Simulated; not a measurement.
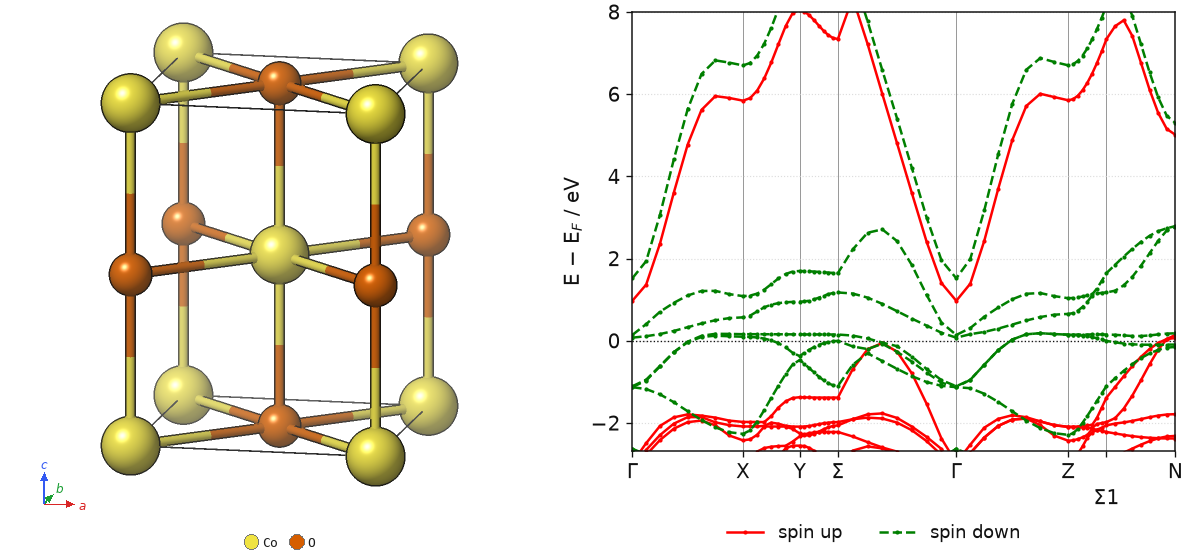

Band structure, beside the structure. Energies are counted from the Fermi level. The path runs straight from each named point to the next.

Input of the run:

```yaml
crystal:
  lattice:
    - [-1.508, 1.508, 2.1072475377]
    - [1.508, -1.508, 2.1072475377]
    - [1.508, 1.508, -2.1072475377]
  atoms:
    - { symbol: Co, position: [0.0, 0.0, 0.0], spin: 2.0 }
    - { symbol: O, position: [0.5, 0.5, 0.0] }
kpoints:
  mp_grid: { grid: [12, 12, 12] }
  band_path:
    path:
      - [0.0, 0.0, 0.0]
      - [0.0, 0.0, 0.5]
      - [-0.2560599034, 0.2560599034, 0.5]
      - [-0.3780299517, 0.3780299517, 0.3780299517]
      - [0.0, 0.0, 0.0]
      - [0.5, 0.5, -0.5]
      - [0.3780299517, 0.6219700483, -0.3780299517]
      - [0.0, 0.5, 0.0]
    npoints: 8
scf:
  occupations: { method: fermi_dirac, width: 0.05 }
hamiltonian:
  xc: pbe
  pseudopotentials: { kind: all_electron, lapw: { basis_error: 0.001 } }
magnetization:
  spin_polarized: true
output:
  forces: true
  stress: true
  eigenvalues: true
```

System: CoO, space group I4/mmm (No. 139), 2 atoms in the primitive cell.

Computed with an electronic-structure code: PBE, all-electron LAPW, collinear spin, ferromagnetic start, no spin-orbit coupling, 12×12×12 k mesh, Fermi-Dirac smearing of 0.05 eV.

Does this material conduct, going by its bands?

Answer. A metal: bands cross the Fermi level along this path.

Which levels at Γ lie nearest to the Fermi level?

Answer. At Γ the nearest levels lie 1.11 eV below and 0.07 eV above the Fermi level.

The run ends ferromagnetic, with 2.91 μB a cell. A cell with one magnetic atom can't hold antiferromagnetic order, which such compounds often take. Semilocal functionals often make such compounds metallic where correlation or magnetic order opens a gap, which also shifts bond lengths. The k mesh is thin for a metal, so its Fermi level is uncertain. Bands are joined in order of energy, so crossings between the computed points show as kinks or gaps. In reduced coordinates of the cell that was run, X is (0, 0, 0.5), Y is (−0.256, 0.256, 0.5), Σ is (−0.378, 0.378, 0.378), Z is (0.5, 0.5, −0.5), Σ1 is (0.378, 0.622, −0.378) and N is (0, 0.5, 0).

Timing: the PBE band structure behind this (2 atoms in its input) took 54 s on 2 threads of Arm Neoverse V1, with a peak memory of 0.7 GiB. The command was `dft run input.yaml --threads 2 --pin off --max-ram 6144MiB --backend cpu --events-out ev --progress --plain --runs-dir out`. The host was shared, so the time is rough. The program was a development build.
